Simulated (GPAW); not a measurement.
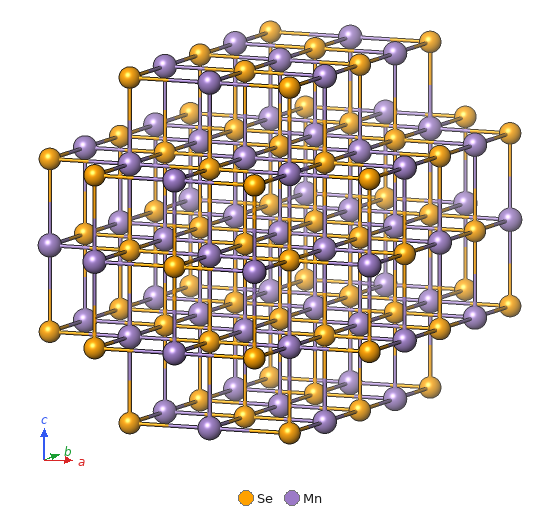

MnSe (space group Fm-3m, No. 225). Coordinates: a cell listed in the Materials Project, as set up for an electronic-structure calculation.

Bonds are taken as Mn–Se below 3.1 Å; no other contact counts. Atoms with one bond or none are removed and atoms with two bonds are replaced by edges, until no such atom is left.

### What kind of net remains, and which atoms are its nodes?

A uninodal 6-connected, three-periodic net: Se and Mn are 6-connected nodes.

### Which named net is it?

It is the pcu net, known from NaCl, ReO3 and the B-X framework of perovskite.

### Is the net interpenetrated?

It is a single net, without interpenetration.

### Give the point symbol of each node (shortest cycle at each angle).

Se and Mn: 4¹²·6³.

### How many nodes does the smallest cycle have?

Four.

The simplified net, drawn on the atoms' positions. Nodes are coloured by element. Short stubs are edges that leave the cut-out.

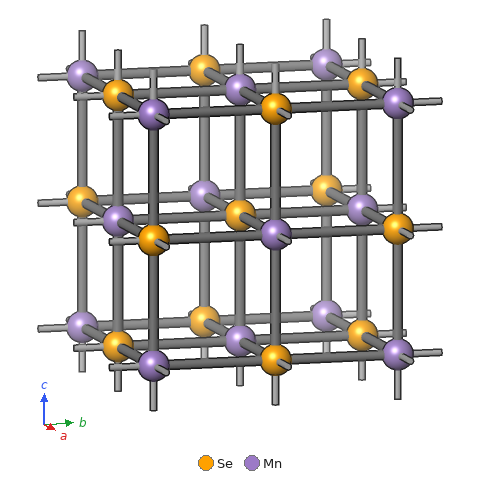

Time and hardware: the PBE single point behind this (2 atoms in its input) needed 42 s (wall time) on one thread of Arm Neoverse V1. The host was shared, so the time is rough.
